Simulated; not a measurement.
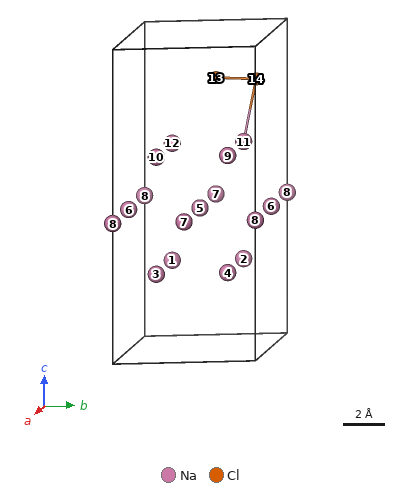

Figure 1. The structure as given in the input (ball-and-stick view of the cell of the calculation, with the vacuum cut short, seen slightly off an axis; atoms are numbered from 1 in the order of the input). An atom can appear more than once, as a periodic image.

**Geometry relaxation of Na6Cl (part 1 of 3)**

System: Na6Cl (slab, 14 atoms in the cell).
Method: DFT PBE+D3(BJ), scalar-relativistic, plane waves, PAW, no spin polarisation.

The structure derives from an entry of the Crystallography Open Database. The input holds or restrains some coordinates. It belongs to a series of runs on one base structure; here: 1 Cl2 a cell, flat, over a bridge Na-Na site. Figures and captions count atoms from 1; the log counts them from 0 in places.

Input file
```yaml
crystal:
  lattice:
    - [7.0632143068, 0.0, 0.0]
    - [-2.3544047689, 6.6592623111, 0.0]
    - [0.0, 0.0, 23.7670903319]
  atoms:
    - { symbol: Na, position: [0.25, 0.25, 0.3365998903] }
    - { symbol: Na, position: [0.25, 0.75, 0.3365998903] }
    - { symbol: Na, position: [0.75, 0.25, 0.3365998903] }
    - { symbol: Na, position: [0.75, 0.75, 0.3365998903] }
    - { symbol: Na, position: [0.5, 0.5, 0.4601757181] }
    - { symbol: Na, position: [0.5, 0.0, 0.4601757181] }
    - { symbol: Na, position: [0.0, 0.5, 0.4601757181] }
    - { symbol: Na, position: [0.0, 0.0, 0.4601757181] }
    - { symbol: Na, position: [0.75, 0.75, 0.5837340178] }
    - { symbol: Na, position: [0.75, 0.25, 0.5837340178] }
    - { symbol: Na, position: [0.25, 0.75, 0.5837340178] }
    - { symbol: Na, position: [0.25, 0.25, 0.5837340178] }
    - { symbol: Cl, position: [1.0, 0.5, 0.705751478] }
    - { symbol: Cl, position: [1.0815119583, 0.7994232976, 0.705751478] }
basis:
  ecutwfc: 420
kpoints:
  mp_grid: { grid: [3, 3, 1] }
hamiltonian:
  xc: pbe
  dispersion: d3bj
scf:
  occupations: { method: gaussian, width: 0.1 }
output:
  forces: true
  eigenvalues: true
  write_density: true
  write_potential: true
  elf: true
  volumetric_format: npy
relax:
  adjacent_minimum: "off"
  f_tol: 0.04
  max_steps: 100
  constraints: [{ sites: [0, 1, 2, 3] }]
efield:
  axis: 3
  dipole_correction: true
  ramp_width: 0.04
```

Machine: 4 threads of Arm Neoverse V1, 24 GiB of memory available, shared host.

Launched with:
```bash
dft run input.yaml --threads 4 --pin off --max-ram 10240MiB --backend cpu --events-out ev --progress --plain --runs-dir out
```

Output
```
Engine: dft, aarch64-unknown-linux-gnu
Pseudopotentials: kind: paw
Pseudopotential: Na, paw, valence charge 9, recommended cutoff 420 eV (normal), Na.paw
Pseudopotential: Cl, paw, valence charge 7, recommended cutoff 420 eV (normal), Cl.paw
Functional definition: PBE
  parameter kappa = 0.804
  parameter beta = 0.06672455060314922
  exchange = pbe_x(kappa = kappa, mu = beta*pi^2/3)
  correlation = pbe_c(beta = beta)
Crystal: 14 atoms, lattice volume = 1117.904 Å³
Basis set: ecut = 420 eV, 21889 PW (Γ), exchange–correlation on 96×96×320 points (8 copies of the dense FFT grid, shifted against one another)
Bands: 75, of which v1, the nominal top of the filled ones, is band 61 counted from 1 (60 counted from 0)
Symmetry: 1 space group operations
Space group: P1 (ITA 1), of the structure as read, at distance tolerance 1.0e-4 Å
k-points: 5 of 9 (time reversal used)
Non-local potential: Na, projectors of the file, l = 0: 3, l = 1: 2, l = 2: 1
Non-local potential: Cl, projectors of the file, l = 0: 2, l = 1: 2, l = 2: 2
PAW form: soft (Blöchl's): semilocal exchange-correlation on the pseudo side does not see the compensation charge
PAW one-centre angular grid: Na, 110 points (default); XC on 64 Gauss nodes
PAW one-centre angular grid: Cl, 110 points (default); XC on 64 Gauss nodes
Initial density: superposition of atomic densities (neutral atoms: chi_scale 0, normalization atom), corrected by the library's trained network
Initial wavefunctions: pseudopotential atomic-orbital guess
Functional: x = pbe(κ = 0.804, μ = 0.2195149727645171), c = pbe(β = 0.06672455060314922)
SCF iter   1: F=—  HF=-19996.917895 eV  |F-HF|=—  |Δ(HF+E_count)|=         —  Δρ=5.76e-3  dr2=3.64e0  ethr=1.77e-3  p=-0.253 e·Å  D=-4.10e-2 V/Å  ΔV_dip=0.97 eV  dr2_dipole=1.88e0  V_vac-E_F(+/−)=4.01/3.04 eV  ⟨swp⟩=14.4  Hψ=2146  notcnv=0
efield: sawtooth ramp at fractional position 0.0012 (placed from the atoms, in the widest stretch of the axis that holds none; the zero of the levels goes with the place), width 0.0400; the density the first Hamiltonian is built on has a dipole p = -0.253 e·Å; the dipole correction subtracts the counter field D = -4.10e-2 V/Å, which shifts the + side's vacuum level by +0.97 eV against the − side's; the planar-averaged density in the ramp window peaks in size at 1.8e-5 e/Å³
preconditioner: auto → LDOS  [metal: Δε(μ)=0.073 eV  Ē_g=4.755 eV  σ=0.100 eV  W_gap=0.37  n_scr=126 (ndim 8)  ℏωp=5.2 eV  f_vac=0.528  D(μ)=13.26/eV (n_scr^D=60)  β→1.0]
SCF iter   2: F=—  HF=-19996.814800 eV  |F-HF|=—  |Δ(HF+E_count)|=   1.03e-1  Δρ=1.03e-3  dr2=9.85e-2  ethr=1.77e-3  p=-0.325 e·Å  D=-5.27e-2 V/Å  ΔV_dip=1.25 eV  dr2_dipole=5.80e-2  V_vac-E_F(+/−)=4.29/3.03 eV  ⟨swp⟩=2.0  Hψ=448  notcnv=0  defer=18
SCF iter   3: F=—  HF=-19996.823754 eV  |F-HF|=—  |Δ(HF+E_count)|=   8.95e-3  Δρ=4.85e-4  dr2=3.69e-3  ethr=8.07e-5  p=-0.340 e·Å  D=-5.51e-2 V/Å  ΔV_dip=1.31 eV  dr2_dipole=1.15e-4  V_vac-E_F(+/−)=4.33/3.02 eV  ⟨swp⟩=2.0  Hψ=421  notcnv=0  defer=28
SCF iter   4: F=—  HF=-19996.822491 eV  |F-HF|=—  |Δ(HF+E_count)|=   1.26e-3  Δρ=1.42e-4  dr2=4.28e-4  ethr=3.02e-6  p=-0.334 e·Å  D=-5.41e-2 V/Å  ΔV_dip=1.29 eV  dr2_dipole=1.29e-5  V_vac-E_F(+/−)=4.32/3.03 eV  ⟨swp⟩=2.0  Hψ=433  notcnv=0  defer=23
SCF iter   5: F=—  HF=-19996.822534 eV  |F-HF|=—  |Δ(HF+E_count)|=   4.32e-5  Δρ=3.27e-5  dr2=4.14e-5  ethr=3.51e-7  p=-0.333 e·Å  D=-5.39e-2 V/Å  ΔV_dip=1.28 eV  dr2_dipole=3.56e-6  V_vac-E_F(+/−)=4.32/3.04 eV  ⟨swp⟩=2.0  Hψ=408  notcnv=0  defer=23
SCF iter   6: F=-19996.822529 eV  HF=-19996.822538 eV  |F-HF|=9.72e-6  |Δ(HF+E_count)|=   4.55e-6  Δρ=1.72e-5  dr2=1.04e-5  ethr=3.28e-8  p=-0.332 e·Å  D=-5.37e-2 V/Å  ΔV_dip=1.28 eV  dr2_dipole=4.27e-6  V_vac-E_F(+/−)=4.32/3.05 eV  ⟨swp⟩=23.8  Hψ=3648  notcnv=0
SCF 1 converged in 6 iterations: F = -19996.822529 eV  dr2 = 1.04e-5
  greatest PAW one-centre occupation: 0.999 electrons in one spin orbital (limit 2), on the Na atom at site 3 (counted from 0), in its partial waves of l = 0
relax step   1: F+E_penalty+E_count = -19996.82252872 eV  Δ(F+E_penalty+E_count) = +0.000e0 eV  max|allowed force component| = 3.930e0 eV/Å  Δτ_max = 0.0000 Å  (6 SCF iters, dr2 threshold 4.00e-5 eV, accepted)
Initial density: handed on by an earlier stage of this run
Initial wavefunctions: those handed on with the density
SCF iter   1: F=—  HF=-19998.633297 eV  |F-HF|=—  |Δ(HF+E_count)|=         —  Δρ=1.30e-2  dr2=1.20e1  ethr=3.10e-3  p=-0.332 e·Å  D=-5.37e-2 V/Å  ΔV_dip=1.28 eV  dr2_dipole=5.09e0  V_vac-E_F(+/−)=4.46/3.18 eV  ⟨swp⟩=3.2  Hψ=708  notcnv=0  defer=22
efield: sawtooth ramp at fractional position 0.0012 (handed on by an earlier solve), width 0.0400; the density the first Hamiltonian is built on has a dipole p = -0.332 e·Å; the dipole correction subtracts the counter field D = -5.37e-2 V/Å, which shifts the + side's vacuum level by +1.28 eV against the − side's; the planar-averaged density in the ramp window peaks in size at 1.2e-5 e/Å³
preconditioner: auto → LDOS  [metal: Δε(μ)=0.014 eV  Ē_g=4.702 eV  σ=0.100 eV  W_gap=0.08  n_scr=126 (ndim 8)  ℏωp=5.2 eV  f_vac=0.527  D(μ)=11.89/eV (n_scr^D=52)  β→1.0]
SCF iter   2: F=—  HF=-20000.276908 eV  |F-HF|=—  |Δ(HF+E_count)|=    1.64e0  Δρ=1.78e-2  dr2=1.70e1  ethr=3.10e-3  p=-0.913 e·Å  D=-1.48e-1 V/Å  ΔV_dip=3.51 eV  dr2_dipole=6.18e0  V_vac-E_F(+/−)=6.35/2.83 eV  ⟨swp⟩=3.2  Hψ=555  notcnv=0  defer=30
SCF iter   3: F=—  HF=-19998.384335 eV  |F-HF|=—  |Δ(HF+E_count)|=    1.89e0  Δρ=1.15e-2  dr2=7.92e0  ethr=3.10e-3  p=-0.717 e·Å  D=-1.16e-1 V/Å  ΔV_dip=2.76 eV  dr2_dipole=3.35e0  V_vac-E_F(+/−)=5.62/2.86 eV  ⟨swp⟩=2.0  Hψ=529  notcnv=0  defer=28
SCF iter   4: F=—  HF=-19997.587195 eV  |F-HF|=—  |Δ(HF+E_count)|=   7.97e-1  Δρ=1.28e-3  dr2=1.02e-1  ethr=3.10e-3  p=-0.532 e·Å  D=-8.60e-2 V/Å  ΔV_dip=2.04 eV  dr2_dipole=5.47e-2  V_vac-E_F(+/−)=5.12/3.08 eV  ⟨swp⟩=1.2  Hψ=436  notcnv=0  defer=30
SCF iter   5: F=—  HF=-19997.588764 eV  |F-HF|=—  |Δ(HF+E_count)|=   1.57e-3  Δρ=1.79e-3  dr2=2.49e-1  ethr=8.35e-5  p=-0.534 e·Å  D=-8.65e-2 V/Å  ΔV_dip=2.05 eV  dr2_dipole=1.33e-1  V_vac-E_F(+/−)=5.12/3.06 eV  ⟨swp⟩=2.0  Hψ=480  notcnv=0  defer=31
SCF iter   6: F=—  HF=-19997.583808 eV  |F-HF|=—  |Δ(HF+E_count)|=   4.96e-3  Δρ=1.14e-3  dr2=8.42e-2  ethr=8.35e-5  p=-0.571 e·Å  D=-9.25e-2 V/Å  ΔV_dip=2.20 eV  dr2_dipole=3.51e-2  V_vac-E_F(+/−)=5.20/3.00 eV  ⟨swp⟩=1.2  Hψ=345  notcnv=0  defer=31
SCF iter   7: F=—  HF=-19997.581514 eV  |F-HF|=—  |Δ(HF+E_count)|=   2.29e-3  Δρ=3.65e-4  dr2=1.03e-2  ethr=6.90e-5  p=-0.562 e·Å  D=-9.10e-2 V/Å  ΔV_dip=2.16 eV  dr2_dipole=5.48e-3  V_vac-E_F(+/−)=5.18/3.02 eV  ⟨swp⟩=1.0  Hψ=344  notcnv=0  defer=31
SCF iter   8: F=—  HF=-19997.581234 eV  |F-HF|=—  |Δ(HF+E_count)|=   2.80e-4  Δρ=1.35e-4  dr2=1.50e-3  ethr=8.42e-6  p=-0.566 e·Å  D=-9.16e-2 V/Å  ΔV_dip=2.18 eV  dr2_dipole=8.64e-4  V_vac-E_F(+/−)=5.19/3.01 eV  ⟨swp⟩=1.0  Hψ=344  notcnv=0  defer=31
SCF iter   9: F=-19997.581123 eV  HF=-19997.581179 eV  |F-HF|=5.59e-5  |Δ(HF+E_count)|=   5.49e-5  Δρ=4.09e-5  dr2=5.84e-5  ethr=8.20e-8  p=-0.570 e·Å  D=-9.23e-2 V/Å  ΔV_dip=2.19 eV  dr2_dipole=1.15e-5  V_vac-E_F(+/−)=5.19/3.00 eV  ⟨swp⟩=23.4  Hψ=3569  notcnv=0
SCF 2 converged in 9 iterations: F = -19997.581123 eV  dr2 = 5.84e-5
  greatest PAW one-centre occupation: 0.999 electrons in one spin orbital (limit 2), on the Na atom at site 2 (counted from 0), in its partial waves of l = 0
relax step   2: F+E_penalty+E_count = -19997.58112270 eV  Δ(F+E_penalty+E_count) = -7.586e-1 eV  max|allowed force component| = 2.742e0 eV/Å  Δτ_max = 0.1807 Å  (9 SCF iters, dr2 threshold 1.00e-4 eV, accepted)
[... from here on the SCF iterations and repeated set-up lines of each step are left out, up to the last step ...]
SCF 3 converged in 10 iterations: F = -19998.470032 eV  dr2 = 1.75e-5
relax step   3: F+E_penalty+E_count = -19998.47003154 eV  Δ(F+E_penalty+E_count) = -8.889e-1 eV  max|allowed force component| = 1.977e0 eV/Å  Δτ_max = 0.1984 Å  (10 SCF iters, dr2 threshold 1.00e-4 eV, accepted)
SCF 4 converged in 10 iterations: F = -19999.384995 eV  dr2 = 6.76e-6
relax step   4: F+E_penalty+E_count = -19999.38499502 eV  Δ(F+E_penalty+E_count) = -9.150e-1 eV  max|allowed force component| = 1.375e0 eV/Å  Δτ_max = 0.1947 Å  (10 SCF iters, dr2 threshold 1.00e-4 eV, accepted)
SCF 5 converged in 9 iterations: F = -20000.264557 eV  dr2 = 1.05e-6
relax step   5: F+E_penalty+E_count = -20000.26455657 eV  Δ(F+E_penalty+E_count) = -8.796e-1 eV  max|allowed force component| = 1.544e0 eV/Å  Δτ_max = 0.1933 Å  (9 SCF iters, dr2 threshold 1.00e-4 eV, accepted)
SCF 6 converged in 5 iterations: F = -20001.071742 eV  dr2 = 2.89e-5
relax step   6: F+E_penalty+E_count = -20001.07174229 eV  Δ(F+E_penalty+E_count) = -8.072e-1 eV  max|allowed force component| = 1.163e0 eV/Å  Δτ_max = 0.1951 Å  (5 SCF iters, dr2 threshold 1.00e-4 eV, accepted)
SCF 7 converged in 6 iterations: F = -20001.558635 eV  dr2 = 3.49e-6
relax step   7: F+E_penalty+E_count = -20001.55863501 eV  Δ(F+E_penalty+E_count) = -4.869e-1 eV  max|allowed force component| = 8.771e-1 eV/Å  Δτ_max = 0.2000 Å  (6 SCF iters, dr2 threshold 1.00e-4 eV, accepted)
SCF 8 converged in 6 iterations: F = -20001.994513 eV  dr2 = 7.29e-6
relax step   8: F+E_penalty+E_count = -20001.99451320 eV  Δ(F+E_penalty+E_count) = -4.359e-1 eV  max|allowed force component| = 4.917e-1 eV/Å  Δτ_max = 0.1938 Å  (6 SCF iters, dr2 threshold 1.00e-4 eV, accepted)
SCF 9 converged in 6 iterations: F = -20002.138263 eV  dr2 = 5.17e-6
relax step   9: F+E_penalty+E_count = -20002.13826296 eV  Δ(F+E_penalty+E_count) = -1.437e-1 eV  max|allowed force component| = 3.305e-1 eV/Å  Δτ_max = 0.2000 Å  (6 SCF iters, dr2 threshold 7.60e-5 eV, accepted)
SCF 10 converged in 6 iterations: F = -20002.268789 eV  dr2 = 1.29e-5
relax step  10: F+E_penalty+E_count = -20002.26878947 eV  Δ(F+E_penalty+E_count) = -1.305e-1 eV  max|allowed force component| = 1.778e-1 eV/Å  Δτ_max = 0.1934 Å  (6 SCF iters, dr2 threshold 3.43e-5 eV, accepted)
SCF 11 converged in 6 iterations: F = -20002.371579 eV  dr2 = 8.20e-6
relax step  11: F+E_penalty+E_count = -20002.37157884 eV  Δ(F+E_penalty+E_count) = -1.028e-1 eV  max|allowed force component| = 1.636e-1 eV/Å  Δτ_max = 0.2000 Å  (6 SCF iters, dr2 threshold 9.16e-6 eV, accepted)
SCF 12 converged in 6 iterations: F = -20002.424257 eV  dr2 = 5.18e-6
relax step  12: F+E_penalty+E_count = -20002.42425669 eV  Δ(F+E_penalty+E_count) = -5.268e-2 eV  max|allowed force component| = 1.463e-1 eV/Å  Δτ_max = 0.1946 Å  (6 SCF iters, dr2 threshold 7.75e-6 eV, accepted)
SCF 13 converged in 6 iterations: F = -20002.456653 eV  dr2 = 5.40e-6
relax step  13: F+E_penalty+E_count = -20002.45665338 eV  Δ(F+E_penalty+E_count) = -3.240e-2 eV  max|allowed force component| = 5.659e-2 eV/Å  Δτ_max = 0.2000 Å  (6 SCF iters, dr2 threshold 1.71e-5 eV, accepted)
SCF 14 converged in 8 iterations: F = -20002.480847 eV  dr2 = 5.24e-8
relax step  14: F+E_penalty+E_count = -20002.48084720 eV  Δ(F+E_penalty+E_count) = -2.419e-2 eV  max|allowed force component| = 1.397e-1 eV/Å  Δτ_max = 0.1953 Å  (8 SCF iters, accepted)
SCF 15 converged in 7 iterations: F = -20002.529850 eV  dr2 = 1.07e-6
relax step  15: F+E_penalty+E_count = -20002.52985036 eV  Δ(F+E_penalty+E_count) = -4.900e-2 eV  max|allowed force component| = 1.448e-1 eV/Å  Δτ_max = 0.1974 Å  (7 SCF iters, dr2 threshold 2.92e-6 eV, accepted)
SCF 16 converged in 6 iterations: F = -20002.591215 eV  dr2 = 3.19e-6
relax step  16: F+E_penalty+E_count = -20002.59121495 eV  Δ(F+E_penalty+E_count) = -6.136e-2 eV  max|allowed force component| = 7.948e-2 eV/Å  Δτ_max = 0.2000 Å  (6 SCF iters, dr2 threshold 2.10e-5 eV, accepted)
SCF 17 converged in 7 iterations: F = -20002.614332 eV  dr2 = 3.09e-7
relax step  17: F+E_penalty+E_count = -20002.61433220 eV  Δ(F+E_penalty+E_count) = -2.312e-2 eV  max|allowed force component| = 3.482e-2 eV/Å  Δτ_max = 0.2000 Å  (7 SCF iters, dr2 threshold 1.90e-6 eV, accepted)
SCF 18 converged in 3 iterations: F = -20002.614332 eV  dr2 = 2.62e-8
relax step  18: F+E_penalty+E_count = -20002.61433236 eV  Δ(F+E_penalty+E_count) = -1.583e-7 eV  max|allowed force component| = 3.482e-2 eV/Å  Δτ_max = 0.0000 Å  (3 SCF iters, accepted)
SCF 19 converged in 8 iterations: F = -20002.622231 eV  dr2 = 1.77e-8
relax step  19: F+E_penalty+E_count = -20002.62223087 eV  Δ(F+E_penalty+E_count) = -7.899e-3 eV  max|allowed force component| = 6.530e-2 eV/Å  Δτ_max = 0.1950 Å  (8 SCF iters, accepted)
SCF 20 converged in 6 iterations: F = -20002.611735 eV  dr2 = 9.98e-7
relax step  20: F+E_penalty+E_count = -20002.61173495 eV  Δ(F+E_penalty+E_count) = +1.050e-2 eV  max|allowed force component| = 1.376e-1 eV/Å  Δτ_max = 0.1923 Å  (6 SCF iters, dr2 threshold 4.26e-6 eV, rejected (line search))
SCF iter   1: F=—  HF=-20002.625731 eV  |F-HF|=—  |Δ(HF+E_count)|=         —  Δρ=6.14e-4  dr2=9.15e-3  ethr=7.67e-5  p=-0.211 e·Å  D=-3.42e-2 V/Å  ΔV_dip=0.81 eV  dr2_dipole=5.04e-4  V_vac-E_F(+/−)=3.70/2.88 eV  ⟨swp⟩=5.0  Hψ=924  notcnv=0  defer=29
efield: sawtooth ramp at fractional position 0.0012 (handed on by an earlier solve), width 0.0400; the density the first Hamiltonian is built on has a dipole p = -0.211 e·Å; the dipole correction subtracts the counter field D = -3.42e-2 V/Å, which shifts the + side's vacuum level by +0.81 eV against the − side's; the planar-averaged density in the ramp window peaks in size at 1.0e-5 e/Å³
preconditioner: auto → LDOS  [insulator: Δε(μ)=0.120 eV  Ē_g=4.834 eV  σ=0.100 eV  W_gap=0.59  n_scr=126 (ndim 8)  ℏωp=5.2 eV  f_vac=0.564  D(μ)=5.59/eV (n_scr^D=10)  ε∞_Penn≈2.2  β→1.0]
SCF iter   2: F=—  HF=-20002.626519 eV  |F-HF|=—  |Δ(HF+E_count)|=   7.88e-4  Δρ=4.87e-4  dr2=6.19e-3  ethr=7.50e-6  p=-0.196 e·Å  D=-3.17e-2 V/Å  ΔV_dip=0.75 eV  dr2_dipole=5.72e-4  V_vac-E_F(+/−)=3.65/2.89 eV  ⟨swp⟩=2.0  Hψ=500  notcnv=0  defer=32
SCF iter   3: F=—  HF=-20002.624790 eV  |F-HF|=—  |Δ(HF+E_count)|=   1.73e-3  Δρ=1.21e-4  dr2=5.75e-4  ethr=5.07e-6  p=-0.202 e·Å  D=-3.27e-2 V/Å  ΔV_dip=0.78 eV  dr2_dipole=6.04e-5  V_vac-E_F(+/−)=3.67/2.89 eV  ⟨swp⟩=2.0  Hψ=403  notcnv=0  defer=32
SCF iter   4: F=—  HF=-20002.624742 eV  |F-HF|=—  |Δ(HF+E_count)|=   4.79e-5  Δρ=4.03e-5  dr2=5.99e-5  ethr=4.71e-7  p=-0.202 e·Å  D=-3.26e-2 V/Å  ΔV_dip=0.78 eV  dr2_dipole=6.73e-6  V_vac-E_F(+/−)=3.66/2.89 eV  ⟨swp⟩=2.0  Hψ=403  notcnv=0  defer=32
SCF iter   5: F=—  HF=-20002.624826 eV  |F-HF|=—  |Δ(HF+E_count)|=   8.34e-5  Δρ=2.83e-5  dr2=1.61e-5  ethr=4.91e-8  p=-0.202 e·Å  D=-3.27e-2 V/Å  ΔV_dip=0.78 eV  dr2_dipole=5.67e-8  V_vac-E_F(+/−)=3.67/2.89 eV  ⟨swp⟩=2.0  Hψ=410  notcnv=0  defer=32
SCF iter   6: F=—  HF=-20002.624822 eV  |F-HF|=—  |Δ(HF+E_count)|=   3.16e-6  Δρ=4.62e-6  dr2=5.08e-7  ethr=1.32e-8  p=-0.202 e·Å  D=-3.27e-2 V/Å  ΔV_dip=0.78 eV  dr2_dipole=3.78e-8  V_vac-E_F(+/−)=3.67/2.89 eV  ⟨swp⟩=2.0  Hψ=408  notcnv=0  defer=32
SCF iter   7: F=-20002.624823 eV  HF=-20002.624823 eV  |F-HF|=1.72e-8  |Δ(HF+E_count)|=   5.93e-7  Δρ=2.11e-6  dr2=9.52e-8  ethr=8.20e-11  p=-0.202 e·Å  D=-3.26e-2 V/Å  ΔV_dip=0.78 eV  dr2_dipole=2.60e-10  V_vac-E_F(+/−)=3.66/2.89 eV  ⟨swp⟩=17.6  Hψ=2608  notcnv=0
SCF 21 converged in 7 iterations: F = -20002.624823 eV  dr2 = 9.52e-8
relax step  21: F+E_penalty+E_count = -20002.62482293 eV  Δ(F+E_penalty+E_count) = -2.592e-3 eV  max|allowed force component| = 1.351e-2 eV/Å  Δτ_max = 0.0457 Å  (7 SCF iters, accepted)
```

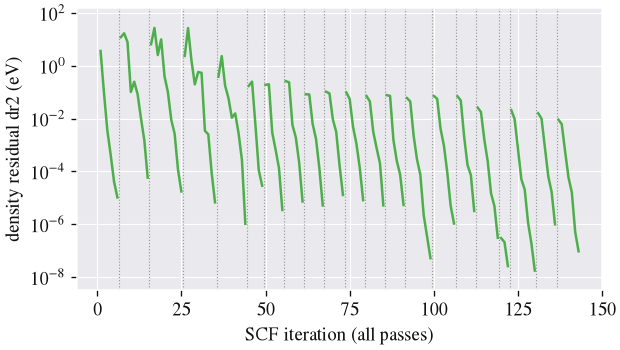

Figure 2. Convergence of the self-consistent field: density residual dr2 against the SCF iteration. The dotted lines part the SCF passes of the relaxation: geometry steps, rejected trials and re-solves on a re-selected basis. The 21 passes take 3 to 10 iterations each, 143 in all.

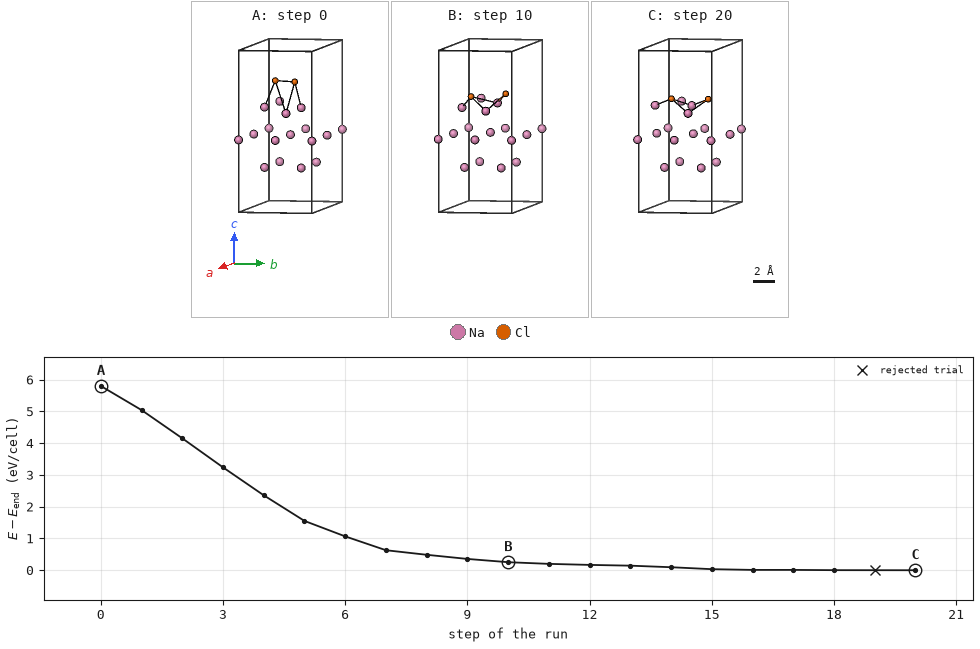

Figure 3. Frames of the restrained relaxation (ball-and-stick view of the cell of the calculation, with the vacuum cut short, seen slightly off an axis) above the curves, on which the letters mark them (the first geometry is step 0 here and step 1 in the log).

Time and hardware: the PBE+D3(BJ) relaxation behind this (14 atoms in its input) took 4.5 min on 4 threads of Arm Neoverse V1. The machine was shared, so the time is rough. The program was a development build.
